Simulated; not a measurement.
Run report: ZrOs, band-structure calculation

ZrOs (Pm-3m, 2 atoms in the cell), computed with DFT, PBE, all-electron LAPW, scalar-relativistic, no spin polarisation.

The structure derives from a Materials Project entry. Figures and captions count atoms from 1; the log counts them from 0 in places.

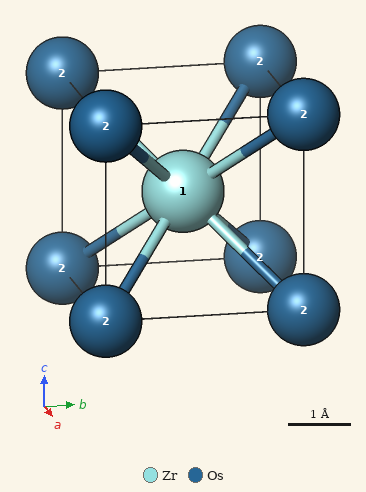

The structure as given in the input (ball-and-stick view of the cell of the calculation, seen slightly off an axis; atoms are numbered from 1 in the order of the input). Near neighbours in the crystal (not all of them lie inside the picture): Zr has 8 Os at 2.84 Å; Os has 8 Zr at 2.84 Å.

### Key numbers

- outcome: converged
- space group (tolerance 0.01 Å): Pm-3m (221)
- electrons in bands (core shells apart): 68
- free energy: −567354.1098 eV
- Fermi energy: 23.359 eV
- pressure: 1.15 GPa
- electronic character: metal
- largest force (length of the vector): under 0.001 eV/Å
- hardware: 1 thread of Intel Xeon @ 2.50GHz (Skylake/Cascade Lake), 12 GiB of memory available, shared host
- wall time: 58 s
- peak memory: 0.46 GiB

### Notes

Spin–orbit coupling is left out, which matters for Os.

### The input
```yaml
crystal:
  lattice:
    - [3.27648544, 0.0, 0.0]
    - [0.0, 3.27648544, 0.0]
    - [0.0, 0.0, 3.27648544]
  atoms:
    - { symbol: Zr, position: [0.5, 0.5, 0.5] }
    - { symbol: Os, position: [0.0, 0.0, 0.0] }
kpoints:
  mp_grid: { grid: [11, 11, 11] }
  band_path:
    path:
      - [0.0, 0.0, 0.0]
      - [0.0, 0.5, 0.0]
      - [0.5, 0.5, 0.0]
      - [0.0, 0.0, 0.0]
      - [0.5, 0.5, 0.5]
      - [0.0, 0.5, 0.0]
      - [0.5, 0.5, 0.5]
      - [0.5, 0.5, 0.0]
    npoints: 14
scf:
  occupations: { method: fermi_dirac, width: 0.05 }
hamiltonian:
  xc: pbe
  pseudopotentials: { kind: all_electron, lapw: { basis_error: 0.001 } }
output:
  forces: true
  stress: true
  eigenvalues: true
  populations: true
```

Launched with:
```bash
dft run input.yaml --threads 1 --pin off --max-ram 2048MiB --backend cpu --events-out ev --progress --plain --runs-dir out
```

### What the program printed
```
Zr: projections on atomic orbitals take those of the free atom 1s2 2s2 2p6 3s2 3p6 3d10 4s2 4p6 4d2 5s2, of charge +0.00 (hamiltonian.pseudopotentials.projection_atoms)
Os: projections on atomic orbitals take those of the free atom 1s2 2s2 2p6 3s2 3p6 3d10 4s2 4p6 4d10 4f14 5s2 5p6 5d6 6s2, of charge +0.00 (hamiltonian.pseudopotentials.projection_atoms)
LAPW: plane waves up to 7.818 Å⁻¹, error target 1.0e-3 eV per atom; small_component_spin mean_spin; Zr in spheres of 1.367 Å, 28 of its electrons in bands, Dirac shells []; Os in spheres of 1.470 Å, 40 of its electrons in bands, Dirac shells [] (how accurate: hamiltonian.pseudopotentials.lapw.basis_error, Limitations)
Engine: dft, x86_64-unknown-linux-gnu
Pseudopotentials: kind: all_electron
Pseudopotential: Zr, LAPW, valence charge 28, lapw/all_electron/scalar/gaussian/Zr, Koelling and Harmon's equation, gaussian nucleus
Pseudopotential: Os, LAPW, valence charge 40, lapw/all_electron/scalar/gaussian/Os, Koelling and Harmon's equation, gaussian nucleus
Functional definition: PBE
  parameter kappa = 0.804
  parameter beta = 0.06672455060314922
  exchange = pbe_x(kappa = kappa, mu = beta*pi^2/3)
  correlation = pbe_c(beta = beta)
Crystal: 2 atoms, lattice volume = 35.174 Å³
Basis set: ecut = 232.84834998798004 eV, 257 PW (Γ), exchange–correlation at level 2
Bands: 41, of which v1, the nominal top of the filled ones, is band 34 counted from 1 (33 counted from 0)
Symmetry: 48 space group operations
Space group: Pm-3m (ITA 221), of the structure as read, at distance tolerance 3.3e-5 Å
k-points: 56 of 1331
Non-local potential: Zr, projectors of the file, none
Non-local potential: Os, projectors of the file, none
Initial density: superposition of atomic densities (chi_scale 0.1, normalization cell, long waves kept (reshape's long-wave potential 0.00 eV rms))
Initial wavefunctions: plane waves of lowest kinetic energy (no species holds an atomic orbital)
Functional: x = pbe(κ = 0.804, μ = 0.2195149727645171), c = pbe(β = 0.06672455060314922)
iter 1 solved again at ethr=5.36e-4 eV; its pass at ethr=1.00e-1 eV (dr2=3.65e-1 eV) is discarded
SCF iter   1: F=—  HF=-567354.347904 eV  |F-HF|=—  |Δ(HF+E_count)|=         —  Δρ=2.79e-2  dr2=3.65e-1  ethr=5.36e-4  ⟨swp⟩=2.5  Hψ=14173  notcnv=0
preconditioner: auto → Kerker (q_TF=auto, 3.045 Å⁻¹)  [metal: Δε(μ)=0.084 eV  Ē_g=15.295 eV  σ=0.050 eV  W_gap=0.38  n_scr=18 (ndim 8)  ℏωp=26.6 eV  f_vac=0.000  D(μ)=0.52/eV (n_scr^D=0)]
SCF iter   2: F=—  HF=-567354.153652 eV  |F-HF|=—  |Δ(HF+E_count)|=   1.94e-1  Δρ=1.95e-2  dr2=2.40e-1  ethr=5.36e-4  ⟨swp⟩=2.0  Hψ=7269  notcnv=0
SCF iter   3: F=—  HF=-567354.159333 eV  |F-HF|=—  |Δ(HF+E_count)|=   5.68e-3  Δρ=1.07e-2  dr2=3.70e-2  ethr=3.53e-4  ⟨swp⟩=2.0  Hψ=6924  notcnv=0
SCF iter   4: F=—  HF=-567354.113367 eV  |F-HF|=—  |Δ(HF+E_count)|=   4.60e-2  Δρ=9.00e-3  dr2=5.74e-2  ethr=5.43e-5  ⟨swp⟩=2.0  Hψ=6994  notcnv=0
SCF iter   5: F=—  HF=-567354.109809 eV  |F-HF|=—  |Δ(HF+E_count)|=         —  Δρ=2.67e-3  dr2=4.49e-3  ethr=5.43e-5  ⟨swp⟩=2.0  Hψ=6381  notcnv=0
the basis was enlarged: its passes take 573.1 KiB over the memory plan, 1 of 1 planned eigensolver slots
iter 6 solved again at ethr=5.90e-7 eV; its pass at ethr=6.61e-6 eV (dr2=4.01e-4 eV) is discarded
SCF iter   6: F=—  HF=-567354.109874 eV  |F-HF|=—  |Δ(HF+E_count)|=   6.51e-5  Δρ=9.87e-4  dr2=4.01e-4  ethr=5.90e-7  ⟨swp⟩=2.0  Hψ=11596  notcnv=0
SCF iter   7: F=—  HF=-567354.109845 eV  |F-HF|=—  |Δ(HF+E_count)|=   2.88e-5  Δρ=5.77e-4  dr2=1.76e-4  ethr=5.90e-7  ⟨swp⟩=2.0  Hψ=6885  notcnv=0
SCF iter   8: F=—  HF=-567354.109825 eV  |F-HF|=—  |Δ(HF+E_count)|=   2.05e-5  Δρ=2.24e-4  dr2=2.15e-5  ethr=2.58e-7  ⟨swp⟩=2.0  Hψ=6885  notcnv=0
SCF iter   9: F=—  HF=-567354.109826 eV  |F-HF|=—  |Δ(HF+E_count)|=   8.18e-7  Δρ=3.22e-5  dr2=2.97e-7  ethr=3.16e-8  ⟨swp⟩=2.0  Hψ=6885  notcnv=0
SCF iter  10: F=-567354.109826 eV  HF=-567354.109826 eV  |F-HF|=8.38e-9  |Δ(HF+E_count)|=   7.33e-8  Δρ=1.14e-5  dr2=4.12e-8  ethr=4.37e-10  ⟨swp⟩=2.0  Hψ=6887  notcnv=0
SCF 1 converged in 10 iterations: F = -567354.109826 eV  dr2 = 4.12e-8
```

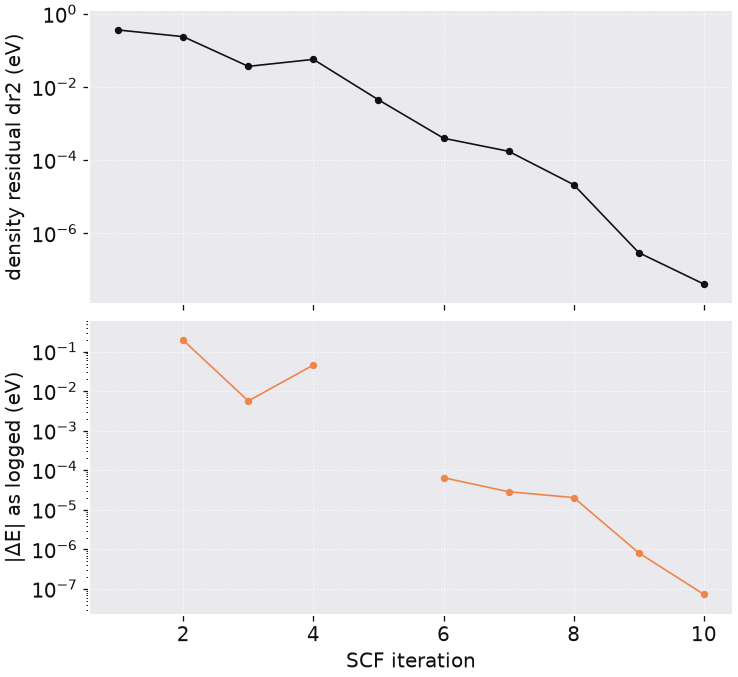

Convergence of the self-consistent field: density residual dr2 and size of the energy change against the SCF iteration. The residual falls almost steadily, with no more than small rises.

```
NSCF: frozen V_eff on 99 k-points
SCF converged after 10 iterations
Free energy (F): -567354.109826 eV
Harris-Foulkes:  -567354.109826 eV  (|F-HF|=8.38e-9)
Internal energy: -567354.104961 eV  (E = F + TS)
E sigma→0 (E₀):  -567354.107393 eV
Entropy (-TS):   -0.004865 eV (-2.432 meV/atom)
Fermi energy:    23.359102 eV
--- Per-component energies (eV) ---
  E_band       = -6022.060302
  E_kinetic    = 630463.105213
  E_xc         = -12370.825870
  E_electrostatic = -1185446.384304  (all electrons and nuclei)
  E_smearing   = -0.004865  (= −TS)
  E_closure    = 0.000000  (closes the sum)
  E_atoms      = -567334.722843  (free atoms, spherical and without spin; not in F)
  Σ components = -567354.109826   (vs F -567354.109826, Δ=0.00e0)
  Basis errors (estimates in eV, not in F): energy 2.4e-4 per atom: plane waves 1.9e-4 (1.0e-4 summed), levels above the bands 9.9e-73, relativity 6.3e-8, radial functions 4.2e-5, core shells 1.3e-6; eigenvalues (radial functions only) 2.3e-6; not estimated: angular momenta, meshes, grids; target (lapw.basis_error) 1.0e-3; muffin-tin radii Zr 1.367 Å, Os 1.470 Å
--- Forces (eV/Å), atoms counted from 1 ---
  atom   1  Zr    -0.00000000    -0.00000000    -0.00000000
  atom   2  Os    -0.00000000    -0.00000000    -0.00000000
  max |Σ_I F_I| component: 5.65e-30 eV/Å
--- Stress (GPa, compression-positive) ---
        1.148949      -0.000000       0.000000
       -0.000000       1.148949       0.000000
        0.000000       0.000000       1.148949
  P = ⅓ Tr σ = 1.1489 GPa (11.489 kbar)
--- Band table (eV; the first three rows and the last of 56) ---
  k-point 0: bands = ["-288.0789", "-288.0789", "-288.0789", "-243.5819", "-243.5819", "-243.5028", "-243.5028", "-243.5028", "-145.2439", "-145.2439", "-145.2355", "-145.2355", "-145.2355", "-62.4699", "-25.3368", "-23.1198", "-23.1198", "-23.1198", "-23.0755", "-23.0755", "-23.0755", "-23.0200", "-21.8820", "-21.8820", "-21.8820", "-3.2007", "-3.2007", "-3.2007", "15.5202", "18.3421", "18.3421", "21.8692", "21.8692", "21.8692", "25.5617", "25.5617", "28.5451", "28.5451", "28.5451", "31.3939", "31.3939"]
  k-point 1: bands = ["-288.0789", "-288.0789", "-288.0789", "-243.5819", "-243.5819", "-243.5028", "-243.5028", "-243.5028", "-145.2439", "-145.2439", "-145.2355", "-145.2355", "-145.2355", "-62.4697", "-25.3354", "-23.1199", "-23.1197", "-23.1197", "-23.0755", "-23.0755", "-23.0755", "-23.0200", "-21.8857", "-21.8813", "-21.8813", "-3.2423", "-3.1996", "-3.1996", "15.6989", "18.4253", "18.4829", "21.8476", "21.8476", "21.9243", "25.3310", "25.6388", "27.8460", "27.8460", "28.4101", "30.8459", "32.2815"]
  k-point 2: bands = ["-288.0789", "-288.0789", "-288.0789", "-243.5819", "-243.5819", "-243.5028", "-243.5028", "-243.5028", "-145.2439", "-145.2439", "-145.2355", "-145.2355", "-145.2355", "-62.4693", "-25.3317", "-23.1201", "-23.1197", "-23.1197", "-23.0755", "-23.0754", "-23.0754", "-23.0200", "-21.8954", "-21.8796", "-21.8796", "-3.3522", "-3.1967", "-3.1967", "16.2123", "18.6699", "18.8666", "21.7993", "21.7993", "22.0812", "24.7171", "25.8059", "26.6915", "26.6915", "28.0461", "29.6841", "33.9997"]
  k-point 55: bands = ["-288.0789", "-288.0789", "-288.0789", "-243.5819", "-243.5819", "-243.5028", "-243.5028", "-243.5028", "-145.2439", "-145.2439", "-145.2355", "-145.2355", "-145.2355", "-62.4637", "-25.2267", "-23.1209", "-23.1209", "-23.1209", "-23.0749", "-23.0749", "-23.0749", "-23.0193", "-21.9413", "-21.9411", "-21.9411", "-3.5768", "-3.5768", "-3.5739", "20.3123", "20.5185", "20.5185", "21.3222", "21.3417", "21.3417", "24.1140", "24.1140", "27.6691", "28.4625", "28.4625", "33.2035", "34.0386"]
--- Löwdin populations: 2 sites ---
  site symbol       q [e]
     0     Zr     39.8690
     1     Os     75.9143
  spilling = 0.001867 (of n_electrons = 116.000000)
```

### File populations.tsv
```
# site	symbol	l	j	q
# orbitals = lowdin
# n_electrons = 116.000000
# spilling = 0.001867
# projection_atom_Zr: 1s2 2s2 2p6 3s2 3p6 3d10 4s2 4p6 4d2 5s2
# projection_atom_Os: 1s2 2s2 2p6 3s2 3p6 3d10 4s2 4p6 4d10 4f14 5s2 5p6 5d6 6s2
0	Zr	0_1S	-	1.999998
0	Zr	0_2S	-	1.999887
0	Zr	0_3S	-	1.997924
0	Zr	0_4S	-	1.958574
0	Zr	0_5S	-	0.807065
0	Zr	1_2P	-	6.000000
0	Zr	1_3P	-	5.999951
0	Zr	1_4P	-	5.988494
0	Zr	2_3D	-	9.999974
0	Zr	2_4D	-	3.117172
1	Os	0_1S	-	1.999999
1	Os	0_2S	-	1.999976
1	Os	0_3S	-	1.999697
1	Os	0_4S	-	1.997001
1	Os	0_5S	-	1.959354
1	Os	0_6S	-	0.907320
1	Os	1_2P	-	6.000000
1	Os	1_3P	-	5.999997
1	Os	1_4P	-	5.999843
1	Os	1_5P	-	5.982675
1	Os	2_3D	-	10.000000
1	Os	2_4D	-	9.999963
1	Os	2_5D	-	7.068648
1	Os	3_4F	-	13.999872
```

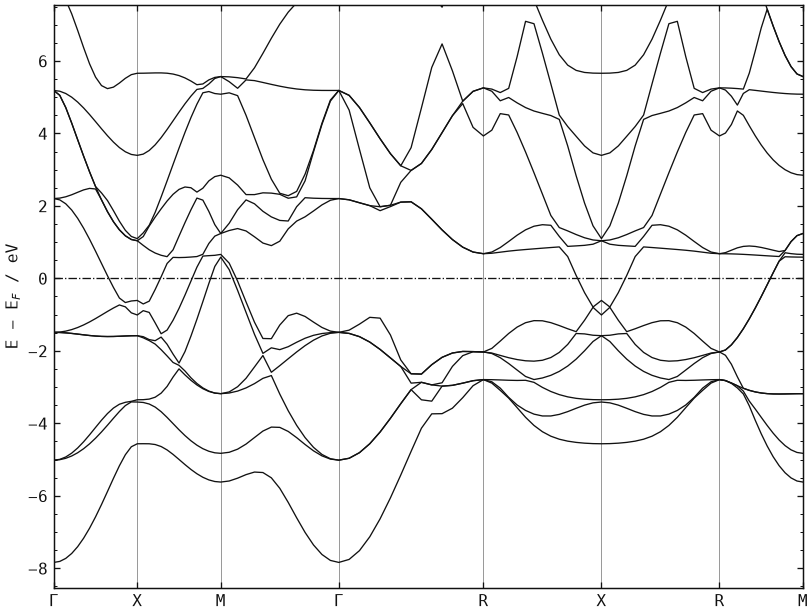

Band structure along Γ–X–M–Γ–R–X–R–M, with energies from the Fermi level. Bands cross the Fermi level: a metal at this level of theory.
